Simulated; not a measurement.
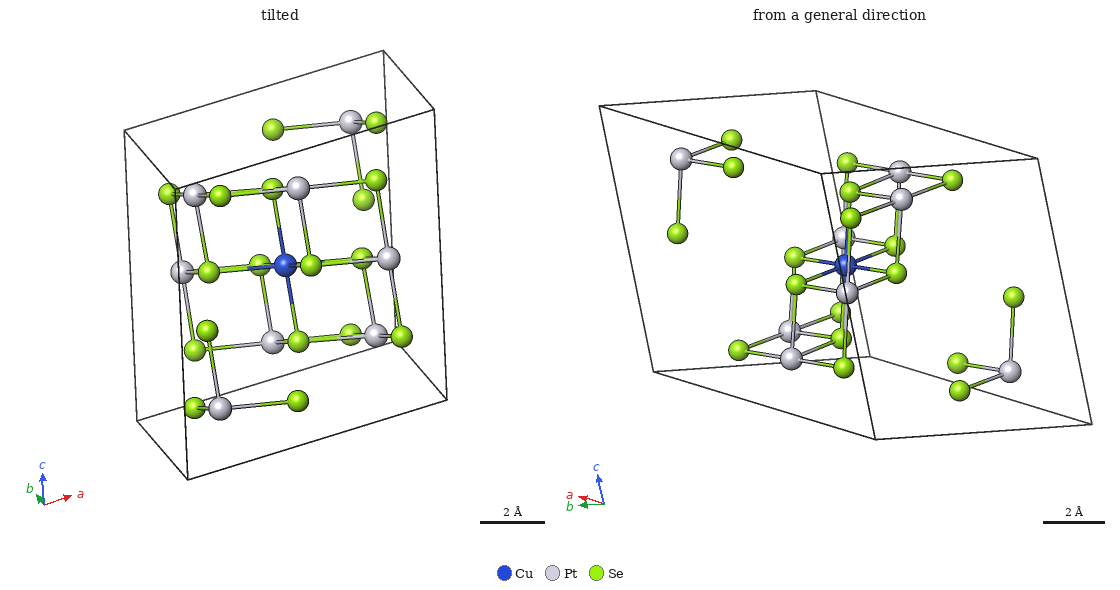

The figure gives a ball-and-stick picture of the atoms, viewed slightly off an axis and from a general direction. The wireframe shows the supercell. The host is PtSe2, in a cell of 27 sites, and the cell carries a charge of +1.

Q: What imperfection does the supercell contain?

A: Copper on a platinum site (a substitutional impurity). It is bonded to six Se in a distorted octahedral arrangement at about 2.5 Å.

Electronic-structure method: DFT PBE, scalar-relativistic, plane waves, PAW. Parameters: plane waves to 420 eV, a 2×2×2 mesh of k-points, Gaussian smearing of 0.01 eV, collinear spins.

Q: Is a magnetic moment found?

A: No net moment.

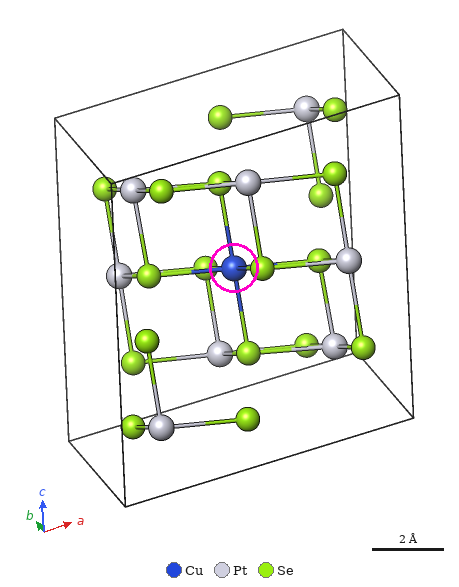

The same cell with a ring at the defect's site.

The atoms were relaxed in the host's cell with the program, DFT PBE, scalar-relativistic, plane waves, PAW.

Cost: the PBE relaxation behind this (27 atoms in its input) took 2.4 min (wall time) on 4 threads of virtual AMD Turin (Zen 5), with a peak memory of 4.1 GiB. The machine was shared, so the time is rough. The program was a development build.
